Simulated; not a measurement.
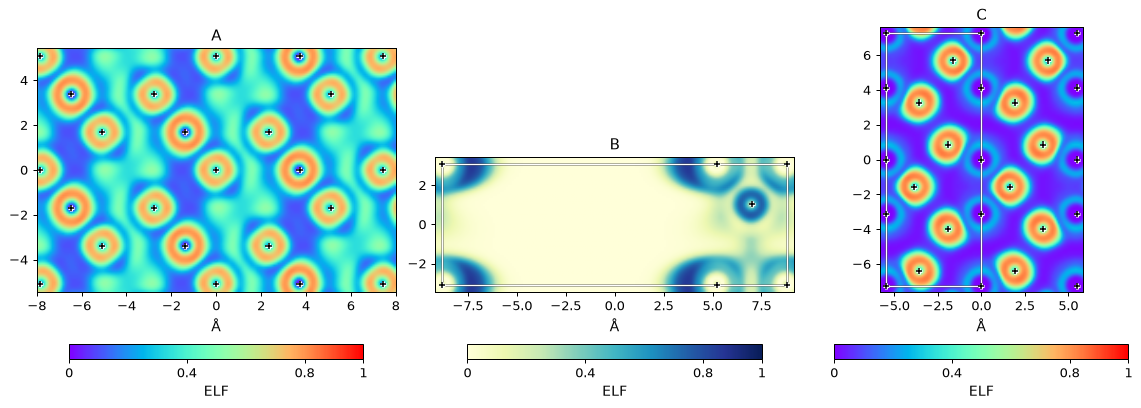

The ELF of 3 systems, each on a plane through atoms (crosses mark nuclei in the plane).

These are results of Kohn-Sham DFT of a periodic cell, LDA, built-in PAW, not measurements.

System 1: Te2Mo, the (110) plane of the conventional cell. Space group P-6m2; a structure from a database of computed crystals, not necessarily the ambient phase; not relaxed (largest force 0.7 eV/Å); computed pressure about −2 GPa in this cell.

```xyz
3
Lattice="3.5838 0.0000 0.0000 -1.7919 3.1037 0.0000 0.0000 0.0000 17.6401" Properties=species:S:1:pos:R:3 pbc="T T T"
Te    0.0000    2.0691    1.8018
Te    0.0000    2.0691   15.8384
Mo    0.0000    0.0000    0.0000
```

System 2: Mo2N, the (110) plane of the conventional cell. Space group R-3m; a structure from a database of computed crystals, not necessarily the ambient phase; not relaxed (largest force 0.6 eV/Å); computed pressure about −28 GPa in this cell.

```
Mo N
1.0
     2.93808    0.00000    0.00000
    -1.46904    2.54445    0.00000
     0.00000    0.00000   15.30060
Mo N
6 3
Cartesian
  1.4691 0.8481 1.3838
  0.0000 1.6963 6.4841
  0.0000 0.0000 11.5842
  0.0000 0.0000 3.7164
  1.4691 0.8481 8.8165
  0.0000 1.6963 13.9168
  0.0000 0.0000 0.0000
  1.4691 0.8481 5.1002
  0.0000 1.6963 10.2005
```

System 3: In2O3, the (100) plane of the conventional cell. Space group R-3c; computed pressure about −3 GPa in this cell.

```
CELL_PARAMETERS angstrom
5.48700 0.00000 0.00000
-2.74350 4.75188 0.00000
0.00000 0.00000 14.51000
ATOMIC_POSITIONS crystal
In 0.33333 0.66667 0.02398
In 0.00000 0.00000 0.35731
In 0.66667 0.33333 0.69064
In 0.00000 0.00000 0.14269
In 0.66667 0.33333 0.47602
In 0.33333 0.66667 0.80936
In 0.33333 0.66667 0.30936
In 0.00000 0.00000 0.64269
In 0.66667 0.33333 0.97602
In 0.66667 0.33333 0.19064
In 0.33333 0.66667 0.52398
In 0.00000 0.00000 0.85731
O 0.29800 0.29800 0.25000
O 0.96467 0.63133 0.58333
O 0.63133 0.96467 0.91667
O 0.00000 0.70200 0.25000
O 0.66667 0.03533 0.58333
O 0.33333 0.36867 0.91667
O 0.70200 0.00000 0.25000
O 0.36867 0.33333 0.58333
O 0.03533 0.66667 0.91667
O 0.36867 0.03533 0.08333
O 0.03533 0.36867 0.41667
O 0.70200 0.70200 0.75000
O 0.66667 0.63133 0.08333
O 0.33333 0.96467 0.41667
O 0.00000 0.29800 0.75000
O 0.96467 0.33333 0.08333
O 0.63133 0.66667 0.41667
O 0.29800 0.00000 0.75000
```

### Match each panel to its system.

Panel A is system 2, Mo2N: the plane holds Mo and N. Mo–N (2.19 Å): the ELF peaks at about 0.80 in the valence shell of N, 0.7 Å from its nucleus, and is about 0.20 at the midpoint. Panel B is system 1, Te2Mo: the plane holds Te and Mo. Te–Mo (2.74 Å): the ELF peaks at about 0.65 in the valence shell of Te, 1.2 Å from its nucleus, and is about 0.55 at the midpoint. Panel C is system 3, In2O3: the plane holds In and O. In–O (2.12 Å): the ELF peaks at about 0.80 in the valence shell of O, 0.6 Å from its nucleus, and is about 0.15 at the midpoint; no shared electron pair shows on this line.

Wall-clock times: LDA single point (2 runs, 3 atoms), 11 to 18 s each on 2 threads; LDA band structure (10 atoms), 31 s on 4 threads. They ran on Intel Xeon at 2.5 GHz (Skylake/Cascade Lake). Launch command of the longest: `dft run input.yaml --threads 4 --pin off --max-ram 11264MiB --backend cpu --events-out ev --progress --plain --runs-dir out`. This isn't a like-for-like benchmark. The hosts were shared, so the times are rough. The program was a development build.
